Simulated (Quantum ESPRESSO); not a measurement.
## A series of single points on SnPt

System: SnPt (P6₃/mmc, 4 atoms in the cell).
Method: Kohn-Sham DFT of a periodic cell, LDA, JTH 2.0 LDA, no spin polarisation (Quantum ESPRESSO 7.5).

The 7 runs differ only in the geometry, by an even scaling of the cell at fixed fractional positions. The structure derives from an entry of the Crystallography Open Database.

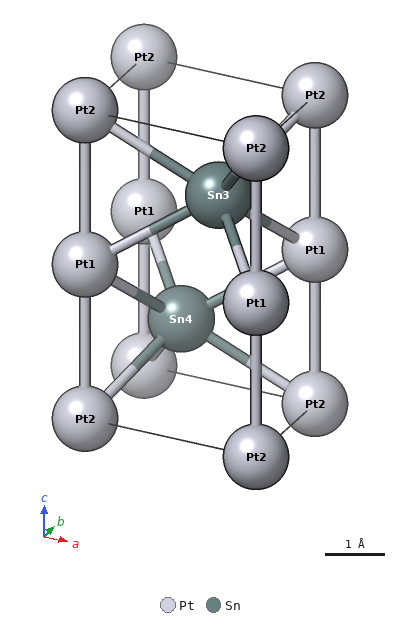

Figure 1. The structure of run 4 (ball-and-stick view of the cell of the calculation, seen slightly off an axis; atoms are numbered from 1 in the order of the input).

**Input of run 4**
```
&CONTROL
  calculation = 'scf'
  prefix = 'pwscf'
  outdir = './tmp'
  pseudo_dir = './pseudo'
  tprnfor = .true.
  tstress = .true.
  disk_io = 'nowf'
/
&SYSTEM
  ibrav = 0
  nat = 4
  ntyp = 2
  ecutwfc = 36
  ecutrho = 216
  nbnd = 33
  occupations = 'smearing'
  smearing = 'fd'
  degauss = 0.00367493
/
&ELECTRONS
  conv_thr = 8d-10
  electron_maxstep = 120
  mixing_beta = 0.5
/
ATOMIC_SPECIES
Pt   195.0840 Pt.LDA_PW-JTH.UPF
Sn   118.7100 Sn.LDA_PW-JTH.UPF
CELL_PARAMETERS angstrom
   4.1014000000    0.0000000000    0.0000000000
  -2.0507000000    3.5519165911    0.0000000000
   0.0000000000    0.0000000000    5.4405000000
ATOMIC_POSITIONS crystal
Pt     0.0000000000    0.0000000000    0.5000000000
Pt     0.0000000000    0.0000000000    0.0000000000
Sn     0.6666666667    0.3333333333    0.7500000000
Sn     0.3333333333    0.6666666667    0.2500000000
K_POINTS automatic
8 8 5 0 0 0
```

Command:
```bash
OMP_NUM_THREADS=1 pw.x -in pw.in > pw.out
```

Lattice vectors (Å) and fractional positions of run 4:
```
   4.101400    0.000000    0.000000
  -2.050700    3.551917    0.000000
   0.000000    0.000000    5.440500
Pt  0.000000  0.000000  0.500000
Pt  0.000000  0.000000  0.000000
Sn  0.666667  0.333333  0.750000
Sn  0.333333  0.666667  0.250000
```

Run 6 differs from it as follows:
```diff
-   4.1014000000    0.0000000000    0.0000000000
-  -2.0507000000    3.5519165911    0.0000000000
-   0.0000000000    0.0000000000    5.4405000000
+   4.1553719788    0.0000000000    0.0000000000
+  -2.0776859894    3.5986576959    0.0000000000
+   0.0000000000    0.0000000000    5.5120937365
```

**Results, with one run withheld**

```csv
run,volume per atom (Å³),"free energy per atom, from the lowest run given (meV)",pressure (GPa)
1,18.625,24.61,8.25
2,19.022,7.52,4.16
3,19.418,0.00,0.56
4,19.814,0.91,−2.61
5,20.210,9.16,−5.40
6,20.607,?,?
7,21.003,44.52,−10.00
```

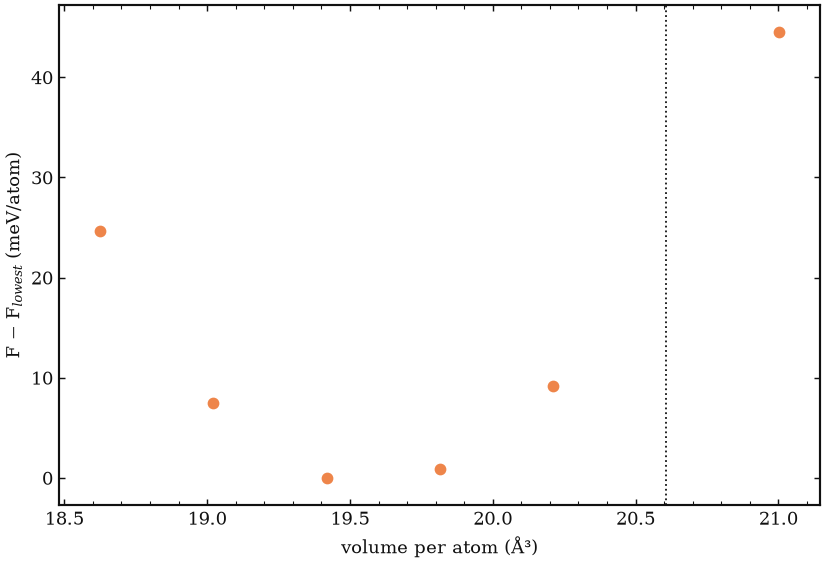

Figure 2. Free energy per atom of the runs given; the dotted line marks run 6.

What should run 6 give?

A cubic polynomial in V^(−2/3) (the Birch–Murnaghan form), fitted to the 6 runs given, misses them by at most 0.02 meV per atom. With x = V^(−2/3) − 0.13730 Å⁻², it reads F = −0.39823 − 929.41 x + 1.1502e+06 x² + 5.3426e+06 x³ (meV per atom). At run 6 it gives 24.00 meV per atom, and the run itself gives 24.01. The slope of the fit gives a pressure −dF/dV of −7.19 GPa there, and the run prints −7.85 GPa. The two needn't agree exactly: the fit is approximate, and the printed stress carries an error of its own. The fit has its minimum at 19.570 Å³ per atom, where V d²F/dV² gives 160 GPa. Cell shape and fractional positions are held, so this is the stiffness under even scaling; the relaxed bulk modulus wasn't computed.

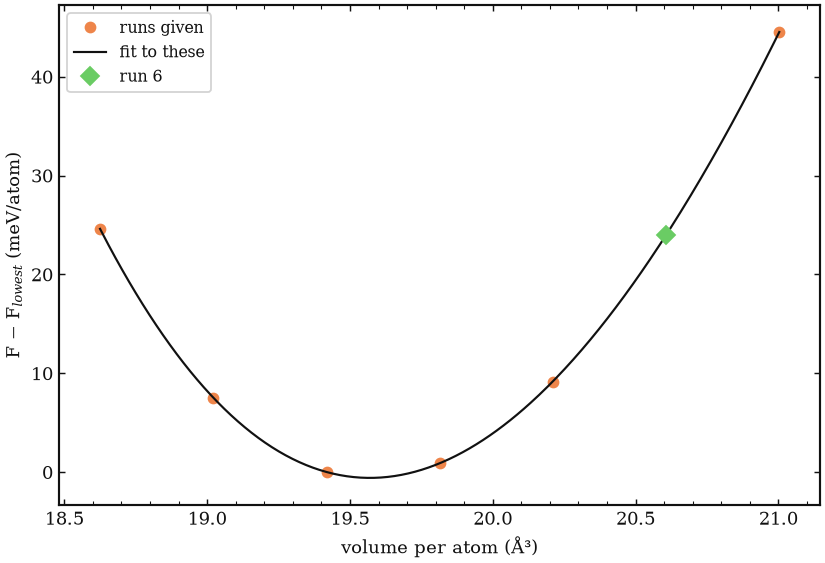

Figure 3. The fit and the withheld run.

**Some lines of the output (run 6)**
```
[...]
     total energy              =   -2316.58413117 Ry
     total energy              =   -2316.60890307 Ry
     total energy              =   -2316.61964964 Ry
     total energy              =   -2316.62110395 Ry
     total energy              =   -2316.62125962 Ry
     total energy              =   -2316.62126538 Ry
     total energy              =   -2316.62126816 Ry
     total energy              =   -2316.62126869 Ry
     total energy              =   -2316.62126870 Ry
     the Fermi energy is    12.9548 ev
!    total energy              =   -2316.62126870 Ry
     The total energy is F=E-TS. E is the sum of the following terms:
     Computing stress (Cartesian axis) and pressure
          total   stress  (Ry/bohr**3)                   (kbar)     P=      -78.50
```

Notes: Spin–orbit coupling is left out, which matters for Pt.

Run times: 7 timed runs behind this (LDA single point; inputs of 4 atoms) needed 53 to 60 s of wall time each (median 56 s), on one thread of Arm Neoverse V1. The hosts were shared, so the times are rough.
